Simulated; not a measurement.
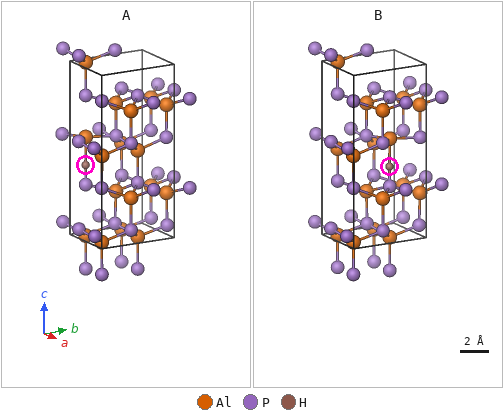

The two relaxed end points of a path for a defect cell of composition Al16P16H (cell charge +1) (33 atoms in the cell). The picture is a ball-and-stick view of the simulation cell (origin moved), seen slightly off an axis. The moving atom is ringed, with any periodic copies. Bonds to atoms that aren't drawn are left out.

Method: DFT PBEsol, scalar-relativistic, plane waves, PAW.

Run with plane-wave cutoff 420 eV; k-point mesh 2 × 2 × 2; Gaussian smearing 0.02 eV; 3 movable images; climbing image.

> Predict the minimum-energy path and its barrier.

The two ends have the same energy, and the highest point, image 2, lies 0.53 eV above the start. The H atom travels furthest, 3.84 Å from end to end, along [1 1 0], on a path that bends up to 1.02 Å away from the straight line. At the highest image its nearest neighbour (P) is 1.81 Å away, against 1.44 Å at the start, and the surrounding atoms stand up to 0.30 Å off the mean of their end positions. Breaking: H–P (1.44 → 4.01 Å). Forming: H–P (4.03 → 1.44 Å). The band converged in 10 iterations. The largest component of the band force went from 1.7 to 0.03 eV/Å. The climbing image converged on the top of the path. Its curvatures weren't checked.

Energies of the converged images:

```json
{"image": "0", "path (Å)": "0.00", "E (eV)": "0.000"}
{"image": "1", "path (Å)": "1.29", "E (eV)": "0.155"}
{"image": "2", "path (Å)": "2.59", "E (eV)": "0.533"}
{"image": "3", "path (Å)": "3.87", "E (eV)": "0.159"}
{"image": "4", "path (Å)": "5.16", "E (eV)": "0.000"}
```

The geometry at the top of the path:

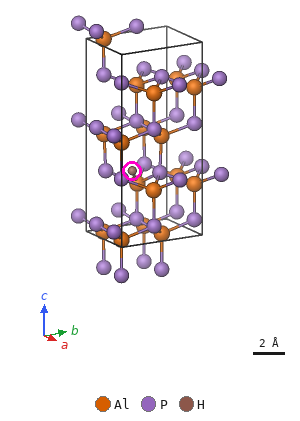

Limits of the set-up: the periodic images lie only 7.7 Å apart, so the values are limited by the cell's size; the cell is charged, on a uniform background, and energies carry no finite-size correction.

The run took 100 s on 4 threads of AMD EPYC 9R45 96-Core Processor (Zen 5) (shared host), peak memory 3 GiB.
